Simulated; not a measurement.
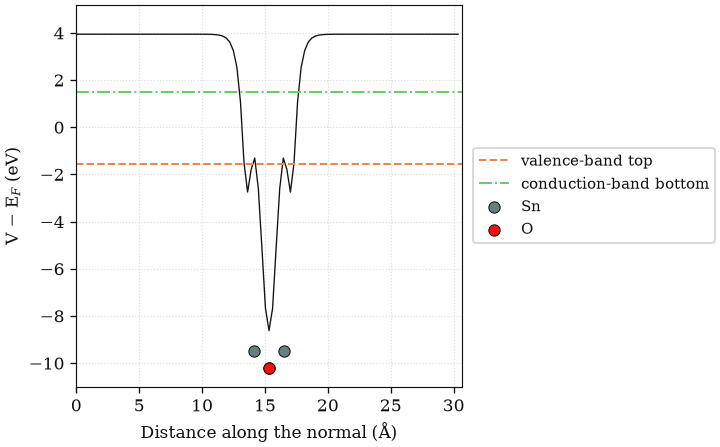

Plane-averaged electrostatic potential energy of an electron across the slab; circles at the bottom mark the heights of the atoms (positions after relaxation). System: SnO (slab), 4 atoms in the cell, biaxial strain −0.020, atoms relaxed. DFT PBE+D3(BJ), scalar-relativistic, plane waves, PAW, no spin polarisation, 6×6×1 k mesh, 420 eV cutoff.

From the vacuum level at the right face the ionisation potential is 5.52 eV and the electron affinity 2.44 eV; the left face gives the same. The slab's gap, their difference before rounding, is 3.08 eV. The two vacuum levels agree, so the slab has no net dipole along its normal. The outermost atoms are 2.4 Å apart, which leaves 28.2 Å of vacuum in a cell 30.6 Å high.

Timing: the PBE+D3(BJ) relaxation behind this (4 atoms in its input) took 36 s of wall time on 2 threads of Arm Neoverse N1, with a peak memory of 0.6 GiB. The host was shared with other jobs. The program was a development build.
